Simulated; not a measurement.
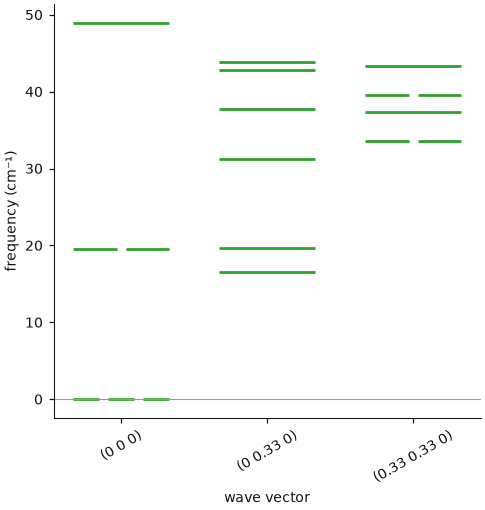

How it was computed, with an electronic-structure code: harmonic phonon frequencies at the irreducible points of a q mesh with atoms at rest in the given cell, q in fractions of the reciprocal cell vectors, no long-range term at q = 0, imaginary frequencies are negative, the first points where there are many; plane waves with PAW datasets. Level: PBEsol, no spin polarisation.

```json
{"setting": "wave cutoff", "value": "420 eV"}
{"setting": "k mesh", "value": "12×12×6"}
{"setting": "occupations", "value": "Fermi–Dirac"}
{"setting": "smearing width", "value": "0.15 eV"}
{"setting": "pressure", "value": "0 GPa"}
{"setting": "phonon method", "value": "linear response"}
{"setting": "q mesh", "value": "3×3×1"}
```

Starting cell:
```
CELL_PARAMETERS angstrom
4.97886 0.00000 0.00000
-2.48943 4.31182 0.00000
0.00000 0.00000 8.11698
ATOMIC_POSITIONS crystal
Rb 0.33333 0.66667 0.25000
Rb 0.66667 0.33333 0.75000
```

Figure. Phonon frequencies at several wave vectors (in fractions of the reciprocal vectors of the given cell) for Rb, space group P6_3/mmc (No. 194). Imaginary frequencies are drawn as negative.

No frequency is imaginary, so the structure is stable to these displacements at the wave vectors computed. The highest mode among the wave vectors computed lies at 48.9 cm⁻¹, at (0 0 0).

Keep in mind: levels loosely converged; metal sensitive to the k mesh.

Input file:
```
crystal:
  lattice:
    - [4.9788569891, 0.0, 0.0]
    - [-2.4894284946, 4.3118166344, 0.0]
    - [0.0, 0.0, 8.1169786214]
  atoms:
    - { symbol: Rb, position: [0.3333333333, 0.6666666667, 0.25] }
    - { symbol: Rb, position: [0.6666666667, 0.3333333333, 0.75] }
basis:
  ecutwfc: 420
kpoints:
  mp_grid: { grid: [12, 12, 6] }
hamiltonian:
  xc: pbesol
scf:
  occupations: { method: fermi_dirac, width: 0.15 }
output:
  eigenvalues: true
phonons:
  method: dfpt
  qmesh: [3, 3, 1]
  temperatures: { t_max: 1000, t_step: 100 }
  qpath:
    path:
      - [[0.0, 0.0, 0.0], [0.5, 0.0, 0.0], [0.33333333, 0.33333333, 0.0], [0.0, 0.0, 0.0], [0.0, 0.0, 0.5], [0.5, 0.0, 0.5], [0.33333333, 0.33333333, 0.5], [0.0, 0.0, 0.5]]
      - [[0.5, 0.0, 0.5], [0.5, 0.0, 0.0]]
      - [[0.33333333, 0.33333333, 0.5], [0.33333333, 0.33333333, 0.0]]
    npoints: 8
  electrical_resistivity: { temperatures: [100, 200, 300, 500] }
  superconductivity: {}
```

The PBEsol phonon run behind this needed 4.3 min of wall time on 2 threads (processor not recorded). The program was a development build.
